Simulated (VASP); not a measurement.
# SnSb2Te4: geometry relaxation (part 1 of 2)

System: SnSb2Te4 (R-3m, 7 atoms in the cell).
Method: Kohn-Sham DFT of a periodic cell, LDA, VASP PAW LDA potentials, recommended (VASP 6.6.1).

The structure derives from a Materials Project entry. The run did not end well.

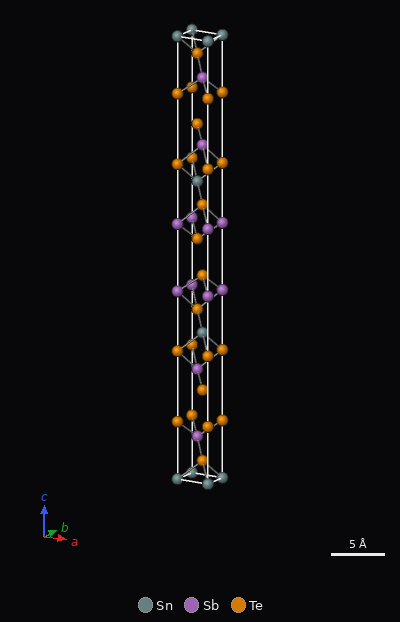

Figure 1. The starting structure (ball-and-stick view of the cell 3 times as large as that of the calculation, set on its symmetry axes, seen slightly off an axis). Near neighbours in the crystal (not all of them lie inside the picture): Sn has 6 Te at 3.15 Å; Sb has 6 Te at 3.01 to 3.20 Å; Te has 3 Sb at 3.01 Å; Te has 3 Sb at 3.20 Å and 3 Sn at 3.15 Å.

### Outcome

- outcome: stopped at the time limit
- space group (tolerance 0.01 Å): R-3m (166)
- hardware: 2 threads of AMD EPYC (Zen 5), 128 GiB of memory available, shared host
- wall time: 1.9 h

### Diagnosis

The run was cut off by its time limit, so the output is incomplete.

### INCAR
```
SYSTEM = SnSb2Te4
PREC = Accurate
ENCUT = 600
EDIFF = 1E-6
ISMEAR = 0
SIGMA = 0.03
LREAL = .False.
LASPH = .True.
NELM = 80
ALGO = Normal
ISIF = 3
LWAVE = .False.
LCHARG = .False.
GGA = CA
IBRION = 2
NSW = 90
EDIFFG = -0.01
KPAR = 2
```

### KPOINTS
```
regular mesh
0
Gamma
  9 9 9
  0 0 0
```

### POSCAR
```
SnSb2Te4
1.0
    2.1805554068      1.2589442511     14.2217558565
   -2.1805554068      1.2589442511     14.2217558565
    0.0000000000     -2.5178885022     14.2217558565
Sn Sb Te
1 2 4
Direct
    0.0000000000      0.0000000000      0.0000000000
    0.5758498000      0.5758498000      0.5758498000
    0.4241502000      0.4241502000      0.4241502000
    0.8703824300      0.8703824300      0.8703824300
    0.1296175700      0.1296175700      0.1296175700
    0.7110359600      0.7110359600      0.7110359600
    0.2889640400      0.2889640400      0.2889640400
```

Launch command:
```bash
cat potpaw_LDA.64/Sn_d/POTCAR potpaw_LDA.64/Sb/POTCAR potpaw_LDA.64/Te/POTCAR > POTCAR
mpirun -np 2 vasp_std > vasp.out
```

### OSZICAR
```
N       E                     dE             d eps       ncg     rms          rms(c)
DAV:   1     0.382446684581E+03    0.38245E+03   -0.19868E+04  4760   0.171E+03
DAV:   2     0.183467900071E+02   -0.36410E+03   -0.35547E+03  5468   0.342E+02
DAV:   3    -0.278102069154E+02   -0.46157E+02   -0.43901E+02  5988   0.123E+02
DAV:   4    -0.304262145631E+02   -0.26160E+01   -0.25541E+01  5688   0.291E+01
DAV:   5    -0.305521557077E+02   -0.12594E+00   -0.12520E+00  7440   0.669E+00    0.919E+00
DAV:   6    -0.302929662351E+02    0.25919E+00   -0.68219E-01  5980   0.366E+00    0.629E+00
DAV:   7    -0.302945846055E+02   -0.16184E-02   -0.40722E-01  6108   0.255E+00    0.908E-01
DAV:   8    -0.302813610973E+02    0.13224E-01   -0.55836E-02  5724   0.121E+00    0.835E-01
DAV:   9    -0.302811419951E+02    0.21910E-03   -0.11370E-02  6156   0.440E-01    0.296E-01
DAV:  10    -0.302811221716E+02    0.19823E-04   -0.72580E-04  5844   0.147E-01    0.873E-02
DAV:  11    -0.302811118307E+02    0.10341E-04   -0.12831E-04  6212   0.622E-02    0.503E-02
DAV:  12    -0.302811227088E+02   -0.10878E-04   -0.95100E-05  7020   0.347E-02    0.527E-02
DAV:  13    -0.302811167626E+02    0.59462E-05   -0.22137E-05  6280   0.213E-02    0.205E-02
DAV:  14    -0.302811165880E+02    0.17455E-06   -0.95976E-06  5372   0.124E-02
   1 F= -.30281117E+02 E0= -.30281117E+02  d E =-.302811E+02
       N       E                     dE             d eps       ncg     rms          rms(c)
DAV:   1    -0.317603310927E+02   -0.14792E+01   -0.31423E+01  5892   0.465E+01    0.781E+00
DAV:   2    -0.306650664667E+02    0.10953E+01   -0.23281E+00  5936   0.158E+01    0.303E+00
DAV:   3    -0.304146943222E+02    0.25037E+00   -0.42840E-01  6136   0.547E+00    0.116E+00
DAV:   4    -0.303641387331E+02    0.50556E-01   -0.80469E-02  6604   0.218E+00    0.722E-01
DAV:   5    -0.303576880444E+02    0.64507E-02   -0.63736E-03  7284   0.486E-01    0.381E-01
DAV:   6    -0.303566931839E+02    0.99486E-03   -0.17443E-03  6376   0.226E-01    0.140E-01
DAV:   7    -0.303566707808E+02    0.22403E-04   -0.19565E-04  5696   0.887E-02    0.881E-02
DAV:   8    -0.303566712682E+02   -0.48738E-06   -0.52523E-05  7264   0.335E-02    0.451E-02
DAV:   9    -0.303566701875E+02    0.10807E-05   -0.22493E-05  5440   0.267E-02    0.153E-02
DAV:  10    -0.303566689561E+02    0.12314E-05   -0.62976E-06  6352   0.139E-02    0.977E-03
DAV:  11    -0.303566689023E+02    0.53845E-07   -0.11253E-06  3016   0.507E-03
   2 F= -.30356669E+02 E0= -.30356669E+02  d E =-.755523E-01
       N       E                     dE             d eps       ncg     rms          rms(c)
DAV:   1    -0.305259461961E+02   -0.16928E+00   -0.34974E+00  5952   0.176E+01    0.245E+00
DAV:   2    -0.304153132063E+02    0.11063E+00   -0.21126E-01  5872   0.462E+00    0.103E+00
DAV:   3    -0.303888407356E+02    0.26472E-01   -0.42109E-02  6136   0.177E+00    0.384E-01
DAV:   4    -0.303824683554E+02    0.63724E-02   -0.10654E-02  6640   0.828E-01    0.249E-01
DAV:   5    -0.303818295514E+02    0.63880E-03   -0.66117E-04  6992   0.144E-01    0.178E-01
```

### Parts of OUTCAR
```
SYSTEM = SnSb2Te4
   PREC = Accurate
   ENCUT = 600
   EDIFF = 1E-6
   ISMEAR = 0
   LREAL = .False.
   LASPH = .True.
   NELM = 80
   ISIF = 3
   GGA = CA
   IBRION = 2
   NSW = 90
   EDIFFG = -0.01

 ion  position               nearest neighbor table
   1  0.000  0.000  0.000-   6 3.15   6 3.15   7 3.15   7 3.15   6 3.15   7 3.15
   2  0.576  0.576  0.576-   4 3.01   4 3.01   4 3.01   7 3.20   7 3.20   7 3.20
   3  0.424  0.424  0.424-   5 3.01   5 3.01   5 3.01   6 3.20   6 3.20   6 3.20
   4  0.870  0.870  0.870-   2 3.01   2 3.01   2 3.01
   5  0.130  0.130  0.130-   3 3.01   3 3.01   3 3.01
   6  0.711  0.711  0.711-   1 3.15   1 3.15   1 3.15   3 3.20   3 3.20   3 3.20
   7  0.289  0.289  0.289-   1 3.15   1 3.15   1 3.15   2 3.20   2 3.20   2 3.20

  LATTYP: Found a trigonal (rhomboedric) cell.
 ALAT       =    14.4429256784
 COS(alpha) =     0.9544116477

  Lattice vectors:

 A1 = (   2.1805554068,   1.2589442511,  14.2217558565)
 A2 = (  -2.1805554068,   1.2589442511,  14.2217558565)
 A3 = (   0.0000000000,  -2.5178885022,  14.2217558565)

Analysis of symmetry for initial positions (statically):
=====================================================================
 Subroutine PRICEL returns:
 Original cell was already a primitive cell.

 Routine SETGRP: Setting up the symmetry group for a
 trigonal (rhombohedral) supercell.

 Subroutine GETGRP returns: Found 12 space group operations
 (whereof 12 operations were pure point group operations)
 out of a pool of 12 trial point group operations.

The static configuration has the point symmetry D_3d.

Analysis of symmetry for dynamics (positions and initial velocities):
=====================================================================
 Subroutine PRICEL returns:
 Original cell was already a primitive cell.

 Routine SETGRP: Setting up the symmetry group for a
 trigonal (rhombohedral) supercell.

 Subroutine GETGRP returns: Found 12 space group operations
 (whereof 12 operations were pure point group operations)
 out of a pool of 12 trial point group operations.

The dynamic configuration has the point symmetry D_3d.

 Subroutine INISYM returns: Found 12 space group operations
 (whereof 12 operations are pure point group operations),
 and found     1 'primitive' translations

----------------------------------------------------------------------------------------

                                     Primitive cell

  volume of cell :     234.2492

  direct lattice vectors                    reciprocal lattice vectors
     2.180555407  1.258944251 14.221755856     0.229299379  0.132386058  0.023438269
    -2.180555407  1.258944251 14.221755856    -0.229299379  0.132386058  0.023438269
     0.000000000 -2.517888502 14.221755856     0.000000000 -0.264772116  0.023438269

  length of vectors
    14.442925678 14.442925678 14.442925678     0.265807498  0.265807498  0.265807498

  position of ions in fractional coordinates (direct lattice)
     0.000000000  0.000000000  0.000000000
     0.575849800  0.575849800  0.575849800
     0.424150200  0.424150200  0.424150200
     0.870382430  0.870382430  0.870382430
     0.129617570  0.129617570  0.129617570
     0.711035960  0.711035960  0.711035960
     0.288964040  0.288964040  0.288964040

  ion indices of the primitive-cell ions
   primitive index   ion index
                 1           1
                 2           2
                 3           3
                 4           4
                 5           5
                 6           6
                 7           7

----------------------------------------------------------------------------------------

 KPOINTS: regular mesh

Automatic generation of k-mesh.
 Grid dimensions read from file:
 generate k-points for:    9    9    9

 Generating k-lattice:

  Cartesian coordinates                     Fractional coordinates (reciprocal lattice)
     0.025477709  0.014709562  0.002604252     0.111111111  0.000000000  0.000000000
    -0.025477709  0.014709562  0.002604252     0.000000000  0.111111111  0.000000000
     0.000000000 -0.029419124  0.002604252     0.000000000  0.000000000  0.111111111

  Length of vectors
     0.029534166  0.029534166  0.029534166

  Shift w.r.t. Gamma in fractional coordinates (k-lattice)
     0.000000000  0.000000000  0.000000000

 Subroutine IBZKPT returns following result:
 ===========================================

 Found     85 irreducible k-points:

 Following reciprocal coordinates:
            Coordinates               Weight
  0.000000  0.000000  0.000000      1.000000
  0.111111  0.000000 -0.000000      6.000000
  0.222222  0.000000  0.000000      6.000000
  0.333333  0.000000 -0.000000      6.000000
  0.444444  0.000000  0.000000      6.000000
  0.111111  0.111111 -0.000000      6.000000
  0.222222  0.111111 -0.000000     12.000000
  0.333333  0.111111  0.000000     12.000000
  0.444444  0.111111  0.000000     12.000000
 -0.444444  0.111111  0.000000     12.000000
 -0.333333  0.111111  0.000000     12.000000
 -0.222222  0.111111  0.000000     12.000000
 -0.111111  0.111111  0.000000      6.000000
  0.222222  0.222222  0.000000      6.000000
  0.333333  0.222222 -0.000000     12.000000
  0.444444  0.222222 -0.000000     12.000000
 -0.444444  0.222222  0.000000     12.000000
 -0.333333  0.222222  0.000000     12.000000
 -0.222222  0.222222  0.000000      6.000000
  0.333333  0.333333 -0.000000      6.000000
  0.444444  0.333333 -0.000000     12.000000
 -0.444444  0.333333 -0.000000     12.000000
 -0.333333  0.333333  0.000000      6.000000
  0.444444  0.444444  0.000000      6.000000
 [... further k-points ...]
   k-points           NKPTS =     85   k-points in BZ     NKDIM =     85   number of bands    NBANDS=     28
   number of dos      NEDOS =    301   number of ions     NIONS =      7
   total plane-waves  NPLWV = ******
   dimension x,y,z NGX =   120 NGY =  120 NGZ =  120
   dimension x,y,z NGXF=   240 NGYF=  240 NGZF=  240
   ions per type =               1   2   4
   NGX,Y,Z   is equivalent  to a cutoff of  13.81, 13.81, 13.81 a.u.
   NGXF,Y,Z  is equivalent  to a cutoff of  27.63, 27.63, 27.63 a.u.
 SYSTEM =  SnSb2Te4
   PREC   = accura    normal or accurate (medium, high low for compatibility)
   ISTART =      0    job   : 0-new  1-cont  2-samecut
   ICHARG =      2    charge: 1-file 2-atom 10-const
   ISPIN  =      1    spin polarized calculation?
   LNONCOLLINEAR =      F non collinear calculations
   LSORBIT =      F    spin-orbit coupling
   LASPH  =      T    aspherical Exc in radial PAW
   ENCUT  =  600.0 eV  44.10 Ry    6.64 a.u.  28.85 28.85 28.85*2*pi/ulx,y,z
   NELM   =     80;   NELMIN=  2; NELMDL= -5     # of ELM steps
   EDIFF  = 0.1E-05   stopping-criterion for ELM
   LREAL  =      F    real-space projection
   EDIFFG = -.1E-01   stopping-criterion for IOM
   NSW    =     90    number of steps for IOM
   IBRION =      2    ionic relax: 0-MD 1-quasi-New 2-CG
   NFREE  =      1    steps in history (QN), initial steepest desc. (CG)
   ISIF   =      3    stress and relaxation
   ISYM   =      2    0-nonsym 1-usesym 2-fastsym
   POTIM  = 0.5000    time-step for ionic-motion
   TEBEG  =    0.0;   TEEND  =   0.0 temperature during run
   PSTRESS=    0.0 pullay stress
   NELECT =      48.0000    total number of electrons
   NUPDOWN=      -1.0000    fix difference up-down
   EMIN   =  10.00;   EMAX   =-10.00  energy-range for DOS
   EFERMI =   0.00;   METHOD = LEGACY
   ISMEAR =     0;   SIGMA  =   0.03  broadening in eV -4-tet -1-fermi 0-gaus
   EFERMI_NEDOS =   21; number of points for ismear=-14 and -15
   IALGO  =     38    algorithm
   IMIX   =      4    mixing-type and parameters
     AMIX     =   0.40;   BMIX     =  1.00
     AMIX_MAG =   1.60;   BMIX_MAG =  1.00
  volume/ion in A,a.u.               =      33.46       225.83
  Fermi-wavevector in a.u.,A,eV,Ry     =   0.965152  1.823874 12.674087  0.931519
  Thomas-Fermi vector in A             =   2.094845
   LORBIT       =      0    0 simple, 1 ext, 2 COOP (PROOUT), +10 PAW based schemes
   GGA     = CA    functional components
   LHFCALC =     F    Hartree Fock is set to
   AEXX    =    0.0000 exact exchange contribution
   IVDW    =     0    specifies the selected vdW correction
   LEPSILON=     F    determine dielectric tensor
   LRPA    =     F    only Hartree local field effects (RPA)
 conjugate gradient relaxation of ions
 non-spin polarized calculation
 Gauss-broadening in eV      SIGMA  =   0.03
  energy-cutoff  :      600.00
  volume of cell :      234.25
 maximum number of plane-waves:      7845
 NGX is ok and might be reduce to   120
   NGX = 57   NGY = 57   NGZ = 57

--------------------------------------- Ionic step        1  -------------------------------------------

 number of electron      48.0000001 magnetization
```
